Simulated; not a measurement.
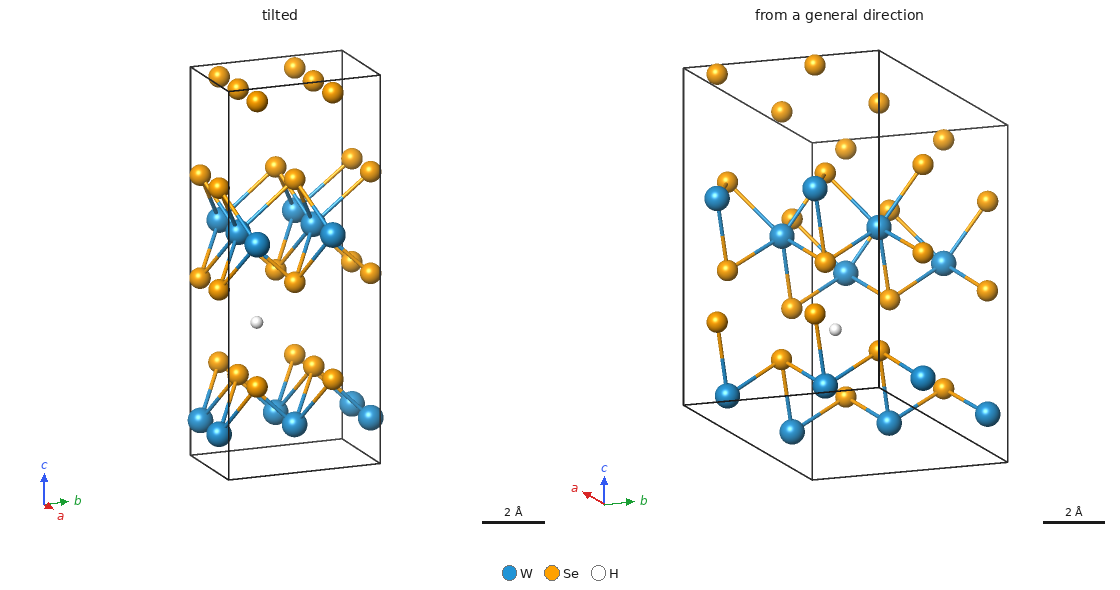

Structure drawing (ball-and-stick), viewed slightly off an axis and from a general direction. The parallelepiped is the supercell. The host is WSe$_{2}$, in a cell of 24 sites, and the cell carries a charge of -1.

> Which defect is modelled here, and what are its neighbours?

An interstitial hydrogen atom. It has no bonds drawn to it. Some metal-metal contacts may not be counted.

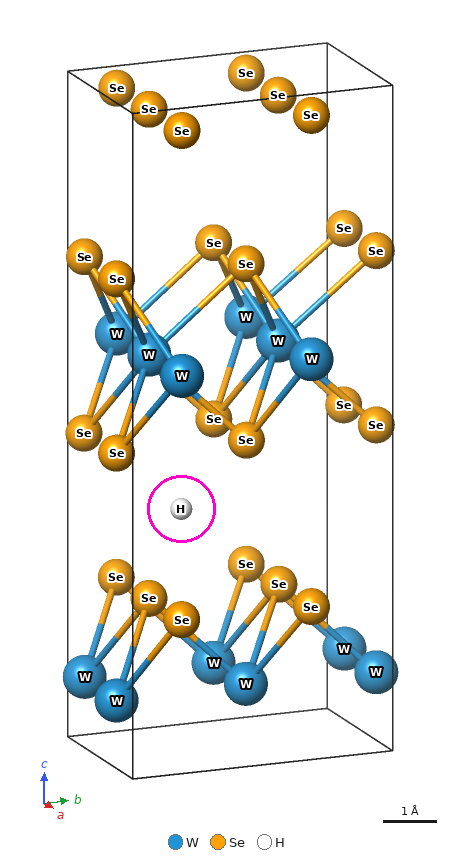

The same cell with a ring at the defect's site.

The atoms were relaxed in the host's cell with the program, DFT PBE+D3(BJ), scalar-relativistic, plane waves, PAW.

Run time: the PBE+D3(BJ) relaxation behind this took 9.5 min of wall time on 4 threads of Intel Xeon at 2.5 GHz (Skylake/Cascade Lake). Shared machine; development build.
